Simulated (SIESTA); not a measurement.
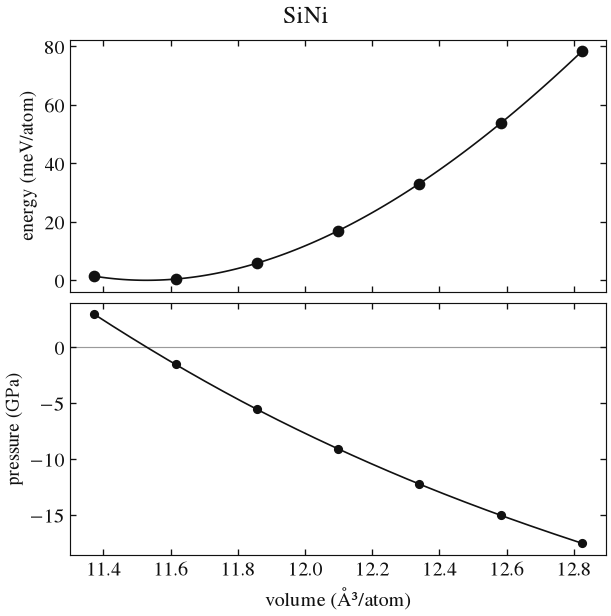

Energy and pressure against volume for SiNi, space group Pnma (No. 62).

A third-order Birch–Murnaghan fit gives V0 = 11.53 Å³/atom, B0 = 211 GPa and B′ = 4.7. The energy is 1.42 meV/atom at volume 11.37 Å³/atom and 78.32 meV/atom at 12.82 Å³/atom; the lowest computed point is at volume 11.61 Å³/atom (0.41 meV/atom), and no other minimum shows. The pressure falls from 2.95 GPa at volume 11.37 Å³/atom to −17.52 GPa at 12.82 Å³/atom, and changes sign near 11.53 Å³/atom.

Computed with SIESTA 5.4.2: DFT in numerical atomic orbitals with pseudopotentials, collinear spins; energies at scaled volumes of the given cell, shape and fractions fixed, counted from the fit's minimum, third-order Birch-Murnaghan fit. Level: LDA, collinear spin.

```json
{"setting": "k mesh", "value": "4×6×4"}
{"setting": "occupations", "value": "Fermi–Dirac"}
{"setting": "smearing width", "value": "0.05 eV"}
{"setting": "potentials", "value": "PseudoDojo 0.4 standard, converted to PSML, two zetas on semicore shells"}
{"setting": "program settings", "value": "basis DZP, mesh cutoff 800 Ry"}
```

Cell as given: a = 5.173 Å, b = 3.338 Å, c = 5.605 Å, α = 90.00°, β = 90.00°, γ = 90.00°; 8 atoms.

Caveats: mulliken charges of long orbitals; short basis over semicore shells; the atomic fractions, and in a volume scan the shape, are frozen while scaling, which makes layered, chain and framework solids too stiff.

Cost: the LDA equation of state behind this (8 atoms in its input) took 35 min on one thread of AMD EPYC 9R45 (Zen 5). The host was shared with other jobs, which can slow a run.
